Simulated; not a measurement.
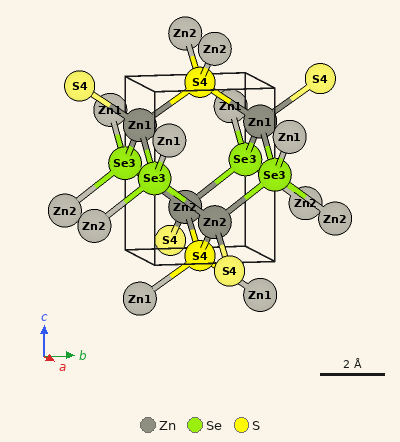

The structure as given in the input (ball-and-stick view of the cell of the calculation, seen slightly off an axis; neighbours outside the cell are drawn fainter; atoms are numbered from 1 in the order of the input). Near neighbours in the crystal (not all of them lie inside the picture): Zn has 2 S at 2.35 Å and 2 Se at 2.43 Å; Se has 4 Zn at 2.43 Å; S has 4 Zn at 2.35 Å.

# What a change does: band-structure calculation on Zn₂SeS

System: Zn₂SeS (4 atoms in the cell).
Method of the first run: DFT, PBE, plane waves, PAW, no spin polarisation.

The structure derives from a Materials Project entry. The geometry comes from this level: r2SCAN (a point of a series of strains). Text and figures count atoms from 1; the logs count them from 0 in places.

### Input file, the first run
```yaml
crystal:
  lattice:
    - [3.9090792107, 0.0113363297, 0.0]
    - [0.0113363297, 3.9090792107, 0.0]
    - [0.0, 0.0, 5.5226479119]
  atoms:
    - { symbol: Zn, position: [0.5, 0.0, 0.762911239] }
    - { symbol: Zn, position: [0.0, 0.5, 0.237088761] }
    - { symbol: Se, position: [0.0, 0.0, 0.5] }
    - { symbol: S, position: [0.5, 0.5, 0.0] }
kpoints:
  mp_grid: { grid: [6, 6, 6] }
  band_path:
    path:
      - [0.0, 0.0, 0.0]
      - [0.0, 0.5, 0.0]
      - [0.5, 0.5, 0.0]
      - [0.0, 0.0, 0.5]
      - [0.0, 0.5, 0.5]
      - [0.5, 0.5, 0.5]
    npoints: 1
hamiltonian:
  xc: pbe
scf:
  occupations: { method: fermi_dirac, width: 0.02 }
  n_extra_bands: 5
output:
  forces: true
  stress: true
  eigenvalues: true
```

Launched with:
```bash
dft run input.yaml --threads 4 --pin off --max-ram 3686MiB --backend cpu --events-out ev --progress --plain --runs-dir out
```

Hardware: 4 threads of Arm Neoverse N1, 16 GiB of memory available, shared host.

### Output, shortened to warnings, some set-up lines, iterations and results (the first run)
```
Basis set: ecut = 420 eV, 1675 PW (Γ), exchange–correlation on 54×54×80 points (8 copies of the dense FFT grid, shifted against one another)
Symmetry: 4 space group operations
k-points: 52 of 216 (time reversal used)
Initial density: superposition of atomic densities (neutral atoms: chi_scale 0, normalization atom), corrected by the library's trained network
[...]
SCF iter   1: F=—  HF=-13012.208332 eV  |F-HF|=—  |Δ(HF+E_count)|=         —  Δρ=6.70e-4  dr2=5.05e-4  ethr=1.77e-3  ⟨swp⟩=6.1  Hψ=6906  notcnv=0
SCF iter   2: F=—  HF=-13012.208218 eV  |F-HF|=—  |Δ(HF+E_count)|=   1.14e-4  Δρ=4.80e-4  dr2=2.47e-4  ethr=1.10e-6  ⟨swp⟩=2.0  Hψ=3090  notcnv=0  defer=10
SCF iter   3: F=—  HF=-13012.208286 eV  |F-HF|=—  |Δ(HF+E_count)|=   6.81e-5  Δρ=3.07e-4  dr2=4.35e-5  ethr=5.37e-7  ⟨swp⟩=2.0  Hψ=2607  notcnv=0  defer=10
SCF iter   4: F=—  HF=-13012.208252 eV  |F-HF|=—  |Δ(HF+E_count)|=   3.44e-5  Δρ=1.08e-4  dr2=1.17e-5  ethr=9.46e-8  ⟨swp⟩=2.0  Hψ=2600  notcnv=0  defer=10
SCF iter   5: F=—  HF=-13012.208180 eV  |F-HF|=—  |Δ(HF+E_count)|=   7.18e-5  Δρ=6.24e-5  dr2=3.44e-6  ethr=2.55e-8  ⟨swp⟩=2.0  Hψ=2600  notcnv=0  defer=10
SCF iter   6: F=—  HF=-13012.208180 eV  |F-HF|=—  |Δ(HF+E_count)|=   4.01e-7  Δρ=2.07e-5  dr2=8.13e-7  ethr=7.49e-9  ⟨swp⟩=2.0  Hψ=2600  notcnv=0  defer=10
SCF iter   7: F=-13012.208181 eV  HF=-13012.208181 eV  |F-HF|=6.75e-8  |Δ(HF+E_count)|=   6.09e-7  Δρ=6.88e-6  dr2=7.21e-8  ethr=2.17e-10  ⟨swp⟩=6.9  Hψ=7490  notcnv=0
SCF 1 converged in 7 iterations: F = -13012.208181 eV  dr2 = 7.21e-8
NSCF: frozen V_eff on 6 k-points
SCF converged after 7 iterations
Free energy (F): -13012.208181 eV
Harris-Foulkes:  -13012.208181 eV  (|F-HF|=6.75e-8)
Internal energy: -13012.208181 eV  (E = F + TS)
E sigma→0 (E₀):  -13012.208181 eV
Fermi energy:    7.266900 eV
--- Per-component energies (eV) ---
  E_band       = -374.590632
  E_kinetic    = 488.733527
  E_local      = -6583.470366  (includes V_loc(G=0)·N_el)
  E_nonlocal   = 660.934216
  E_hartree    = 2964.676175
  E_xc         = -476.077582
  E_vxc        = -290.078296  (∫ρ·V_xc dr)
  E_paw        = -6167.662286  (= ΣΔE_a)
  E_vpaw       = -580.061299  (= ΣTr[D̂ρ^β])
  E_aug_tail   = -0.001256  (compensation charges beyond the density's cutoff)
  E_ewald      = -3899.340609
  E_smearing   = -0.000000  (= −TS)
  E_closure    = -0.000000  (closes the sum)
  Σ components = -13012.208181   (vs F -13012.208181, Δ=0.00e0)
--- Forces (eV/Å), atoms counted from 1 ---
  atom   1  Zn     0.00000000    -0.00000000     0.02234932
  atom   2  Zn    -0.00000000     0.00000000    -0.02234932
  atom   3  Se     0.00000000     0.00000000     0.00000000
  atom   4  S     -0.00000000    -0.00000000     0.00000000
  max |Σ_I F_I| component: 1.21e-17 eV/Å
--- Stress (GPa, compression-positive) ---
        2.242995      -0.106774       0.000000
       -0.106774       2.242995      -0.000000
        0.000000       0.000000       2.251253
  P = ⅓ Tr σ = 2.2457 GPa (22.457 kbar)
```

For the second run the input was changed thus:
```diff
-  xc: pbe
+  xc: r2scan
-  occupations: { method: fermi_dirac, width: 0.02 }
+  occupations: { method: fixed }
```

How does the second run compare with the first run?

The total energies belong to different methods, so their difference says nothing on which is more stable or more accurate. The gap on the mesh goes from 1.61 to 2.16 eV. The pressure goes from 2.25 to 0.03 GPa. The largest force goes from 0.022 to 0.001 eV/Å. The functional changes from PBE to r2SCAN. The SCF takes 8 iterations against 7. The default cutoff goes from 420 to 500 eV with the change. The plane waves at Γ go from 1675 to 2157. On the same kind of shared host the second run took about 2.3 times as long.

### Output, shortened to warnings, some set-up lines, iterations and results (the second run)
```
Basis set: ecut = 500 eV, 2157 PW (Γ), exchange–correlation on 120×120×180 points (64 copies of the dense FFT grid, shifted against one another)
Symmetry: 4 space group operations
k-points: 52 of 216 (time reversal used)
Initial density: superposition of atomic densities (neutral atoms: chi_scale 0, normalization atom), corrected by the library's trained network
[...]
SCF iter   1: F=—  HF=-13038.913339 eV  |F-HF|=—  |Δ(HF+E_count)|=         —  Δρ=1.48e-2  dr2=9.11e-2  dr2_τ=1.22e-2  ethr=1.77e-3  ⟨swp⟩=4.6  Hψ=5889  notcnv=0  defer=139
SCF iter   2: F=—  HF=-13038.909976 eV  |F-HF|=—  |Δ(HF+E_count)|=   3.36e-3  Δρ=2.16e-3  dr2=3.40e-3  dr2_τ=4.80e-4  ethr=1.98e-4  ⟨swp⟩=2.3  Hψ=2831  notcnv=0  defer=149
SCF iter   3: F=—  HF=-13038.907220 eV  |F-HF|=—  |Δ(HF+E_count)|=   2.76e-3  Δρ=3.14e-3  dr2=4.15e-3  dr2_τ=2.62e-5  ethr=7.38e-6  ⟨swp⟩=2.4  Hψ=2364  notcnv=0  defer=156
SCF iter   4: F=—  HF=-13038.906877 eV  |F-HF|=—  |Δ(HF+E_count)|=   3.43e-4  Δρ=8.69e-4  dr2=4.28e-4  dr2_τ=8.05e-6  ethr=7.38e-6  ⟨swp⟩=3.0  Hψ=2693  notcnv=0  defer=156
SCF iter   5: F=—  HF=-13038.906834 eV  |F-HF|=—  |Δ(HF+E_count)|=   4.32e-5  Δρ=1.84e-4  dr2=2.75e-5  dr2_τ=7.85e-7  ethr=9.30e-7  ⟨swp⟩=2.0  Hψ=2699  notcnv=0  defer=156
SCF iter   6: F=—  HF=-13038.906854 eV  |F-HF|=—  |Δ(HF+E_count)|=   2.03e-5  Δρ=7.04e-5  dr2=5.80e-6  dr2_τ=1.90e-7  ethr=5.98e-8  ⟨swp⟩=2.9  Hψ=2693  notcnv=0  defer=52
SCF iter   7: F=—  HF=-13038.906855 eV  |F-HF|=—  |Δ(HF+E_count)|=   6.29e-7  Δρ=2.43e-5  dr2=4.32e-7  dr2_τ=3.34e-9  ethr=1.26e-8  ⟨swp⟩=2.0  Hψ=2288  notcnv=0  defer=52
SCF iter   8: F=-13038.906855 eV  HF=-13038.906855 eV  |F-HF|=5.64e-9  |Δ(HF+E_count)|=   2.28e-7  Δρ=7.72e-6  dr2=3.94e-8  dr2_τ=4.54e-10  ethr=2.17e-10  ⟨swp⟩=9.8  Hψ=8089  …
SCF 1 converged in 8 iterations: F = -13038.906855 eV  dr2 = 3.94e-8
NSCF: frozen V_eff on 6 k-points
SCF converged after 8 iterations
Free energy (F): -13038.906855 eV
Harris-Foulkes:  -13038.906855 eV  (|F-HF|=5.64e-9)
Internal energy: -13038.906855 eV  (E = F + TS)
E sigma→0 (E₀):  -13038.906855 eV
Fermi energy:    6.165798 eV
--- Per-component energies (eV) ---
  E_band       = -400.395065
  E_kinetic    = 487.099047
  E_local      = -6596.232728  (includes V_loc(G=0)·N_el)
  E_nonlocal   = 669.466914
  E_hartree    = 2975.678497
  E_xc         = -438.023622
  E_vxc        = -307.512121  (∫ρ·V_xc dr)
  E_paw        = -6235.314285  (= ΣΔE_a)
  E_vpaw       = -619.984686  (= ΣTr[D̂ρ^β])
  E_aug_tail   = -0.000294  (compensation charges beyond the density's cutoff)
  E_vtau       = 15.404821  (kinetic-family band-sum trace: ∫τ·v_τ [+ j·A + Jᵃ·Aᵃ] dr)
  E_ewald      = -3899.340609
  E_core_change = -2.239774  (= ΣΔE_core)
  E_smearing   = -0.000000  (= −TS)
  E_closure    = -0.000000  (closes the sum)
  Σ components = -13038.906855   (vs F -13038.906855, Δ=0.00e0)
--- Forces (eV/Å), atoms counted from 1 ---
  atom   1  Zn    -0.00000000     0.00000000     0.00135453
  atom   2  Zn     0.00000000     0.00000000    -0.00135453
  atom   3  Se     0.00000000    -0.00000000     0.00000000
  atom   4  S      0.00000000     0.00000000     0.00000000
  max |Σ_I F_I| component: 1.21e-17 eV/Å
--- Stress (GPa, compression-positive) ---
        0.026285      -0.116725       0.000000
       -0.116725       0.026285       0.000000
       -0.000000       0.000000       0.025601
  P = ⅓ Tr σ = 0.0261 GPa (0.261 kbar)
```

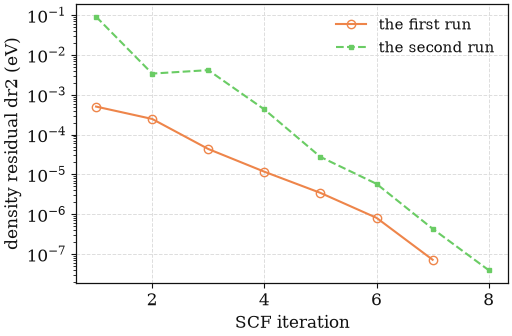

Convergence of the two runs: density residual dr2 against the SCF iteration. The first run takes 7 iterations in all, and the second run takes 8.

### The two runs side by side

| quantity | the first run | the second run |
| --- | --- | --- |
| outcome | converged | converged |
| free energy per atom (eV) | −3253.0520 | −3259.7267 |
| gap on the mesh (eV) | 1.61 | 2.16 |
| pressure (GPa) | 2.25 | 0.03 |
| largest force (eV/Å) | 0.022 | 0.001 |
| SCF iterations | 7 | 8 |
| irreducible k-points | 52 | 52 |
| plane waves at Γ | 1675 | 2157 |
| wall time (shared host) | 7.4 s | 17 s |
